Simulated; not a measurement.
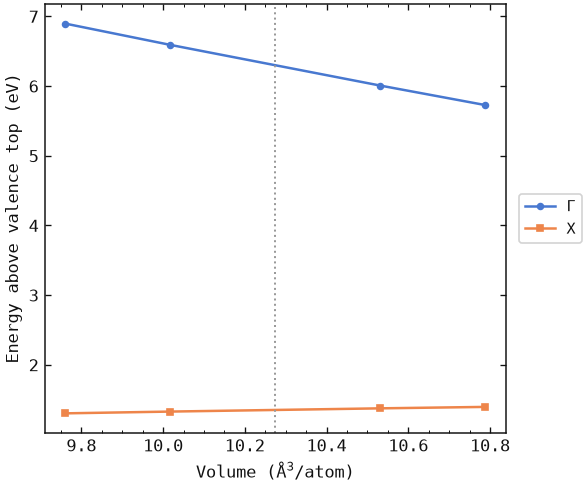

Lowest conduction level at Γ, counted from the valence-band top at Γ, and the lowest one over the whole k mesh, at X. One run is left out (dotted line).

System: zincblende SiC, space group F-43m (No. 216), 2 atoms in the primitive cell. The cell is scaled uniformly. Method: PBE, built-in PAW set, no spin polarisation, no spin-orbit coupling, 16×16×16 k mesh, 420 eV cutoff, Fermi-Dirac smearing of 0.05 eV.

```
       volume  Γ (eV)  X (eV)  pressure (GPa)
 9.76 Å³/atom    6.90    1.30            17.9
10.02 Å³/atom    6.59    1.33            11.0
10.53 Å³/atom    6.01    1.38            −0.6
10.79 Å³/atom    5.73    1.40            −5.4
```

### Estimate the values at 10.27 Å³/atom.

Fits through the other points against the logarithm of the volume give 6.30 eV at Γ and 1.35 eV at X (straight lines). The run itself gives 6.29 and 1.35 eV, within 0.01 eV of the estimates.

LDA, GGA and most meta-GGA functionals understate gaps.

Cost: 5 timed runs behind this (inputs of 2 atoms) took 1.5 to 17 s of wall time each (median 1.6 s), on one thread (processor not recorded). The program was a development build.
